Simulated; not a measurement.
# Fermi surface of ThSi2Rh2 (I4/mmm)

```
CELL_PARAMETERS angstrom
-2.04750 2.04750 5.04150
2.04750 -2.04750 5.04150
2.04750 2.04750 -5.04150
ATOMIC_POSITIONS crystal
Th 0.00000 0.00000 0.00000
Si 0.37500 0.37500 0.00000
Si 0.62500 0.62500 0.00000
Rh 0.75000 0.25000 0.50000
Rh 0.25000 0.75000 0.50000
```

Computed with DFT PBE, scalar-relativistic, plane waves, PAW; levels and slopes on a dense k mesh at the converged density. No spin polarisation. Mesh 24×24×24, interpolated with the band slopes. Unrelaxed database geometry (residual pressure 4 GPa, largest force 0.7 eV/Å).

Part 1: The sheets

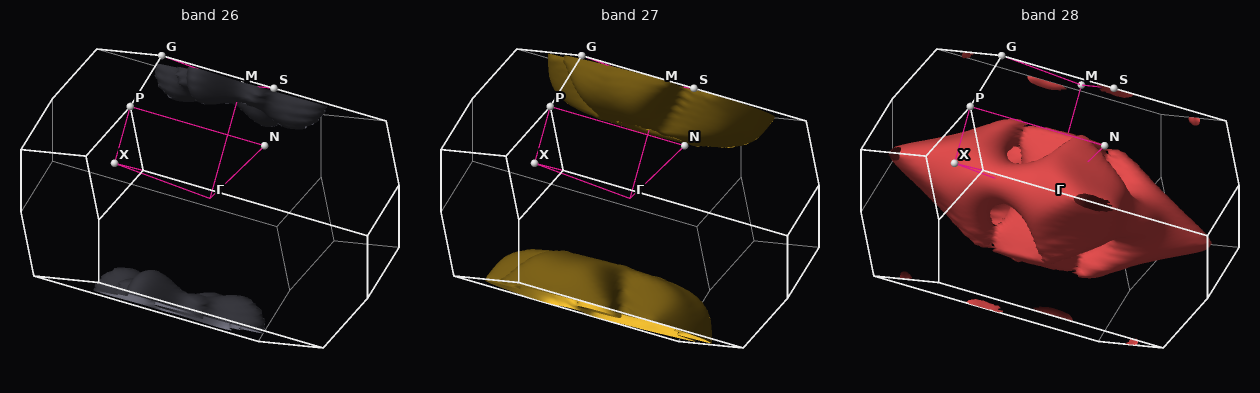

Computed Fermi surface of this crystal. Each panel holds one band. The brighter face of a sheet looks towards empty states.

**What does each sheet look like, and where are the electron and hole pockets?**

Three bands cross the Fermi level; this is a three-dimensional metal.

Band 26: one hole pocket in a ring or shell around M (3.3 % of the zone).
Band 27: one hole pocket in a ring or shell around M (13 % of the zone).
Band 28: one electron pocket centred at Γ (17 % of the zone).

Part 2: Cuts and bands

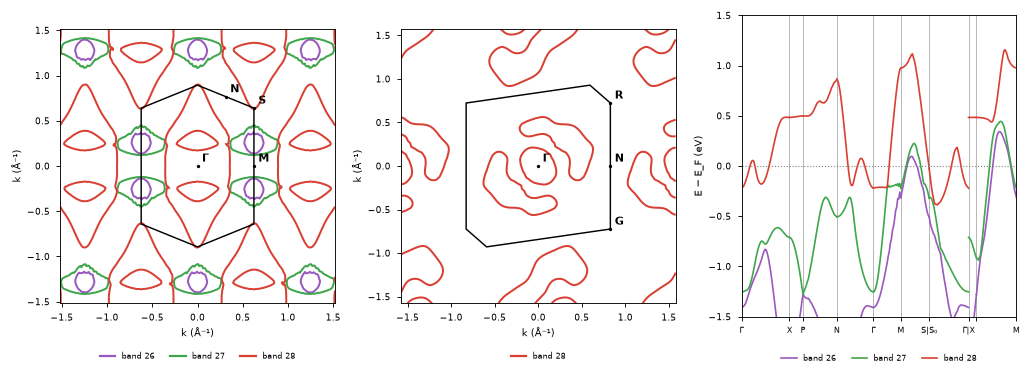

This crystal: cuts through the Fermi surface in the plane through Γ, M and N and the plane through Γ, N and R, and the bands that cross the Fermi level.

**Give each band's level at the labelled points, in eV from the Fermi level.**

| band | Γ | M | X | P | N |
| --- | --- | --- | --- | --- | --- |
| band 26 | −1.41 | −0.31 | below | −1.28 | below |
| band 27 | −1.25 | −0.22 | −0.71 | −1.28 | −0.51 |
| band 28 | −0.22 | +0.98 | +0.48 | +0.50 | +0.86 |

Negative values are filled states; "above" and "below" lie outside the plotted window.

Part 3: Speeds

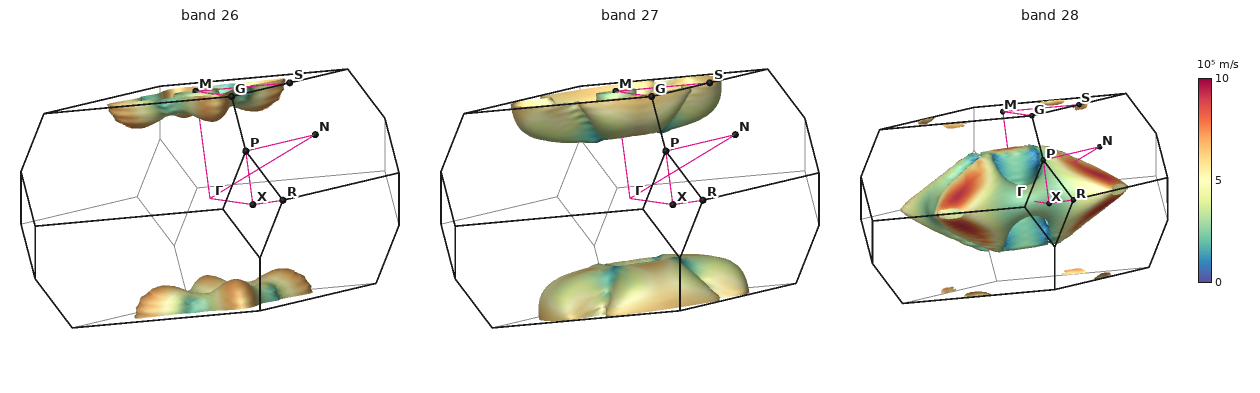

Fermi surface of this crystal, coloured by the Fermi speed.

**Give the range and mean of the Fermi speed for each band.**

Band 26: 2.4 to 7.0 × 10⁵ m/s over most of the sheet, 4.8 × 10⁵ m/s on average over states. Band 27: 2.1 to 6.2 × 10⁵ m/s over most of the sheet, 4.0 × 10⁵ m/s on average over states. Band 28: 1.2 to 8.2 × 10⁵ m/s over most of the sheet, 3.0 × 10⁵ m/s on average over states.

**Which of these bands adds most to the density of states at the Fermi level?**

Band 28, with 2.1 of 3.4 states/eV per cell.

Part 4: Weight on the atoms

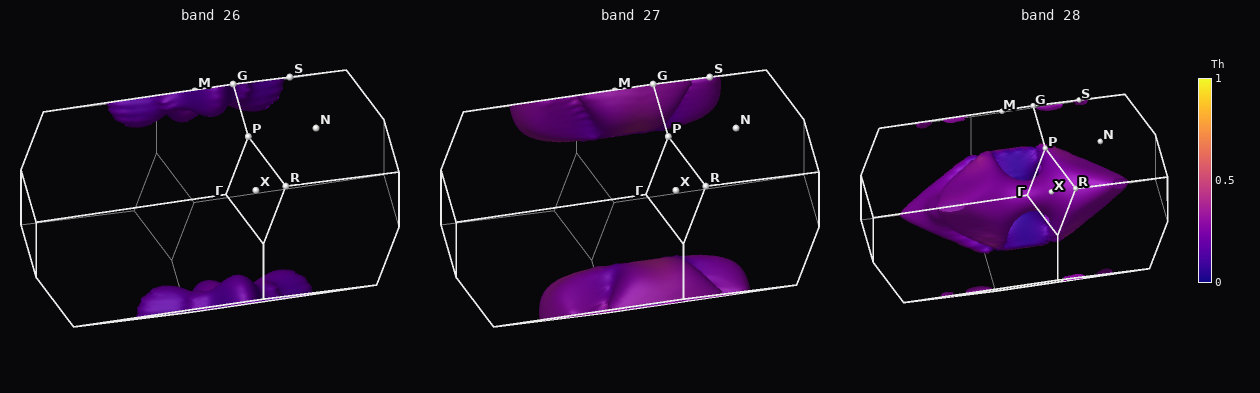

Fermi surface of this crystal, coloured by the weight of the states on Th (Voronoi cells).

**How much Th character do the sheets have, and what else?**

Band 26: Rh (53 %), Si (27 %) and Th (21 %). Band 27: Rh (51 %), Th (25 %) and Si (24 %). Band 28: Rh (52 %), Si (25 %) and Th (23 %).

Spin-orbit coupling is left out; with Th and Rh it can split, shift or remove sheets. Necks and pockets thinner than about two mesh steps aren't resolved, so separate pockets may in truth be joined.

Time for the whole run: 2.9 min on 2 threads of Arm Neoverse N1, with other jobs on the host, peak memory 1.5 GiB.
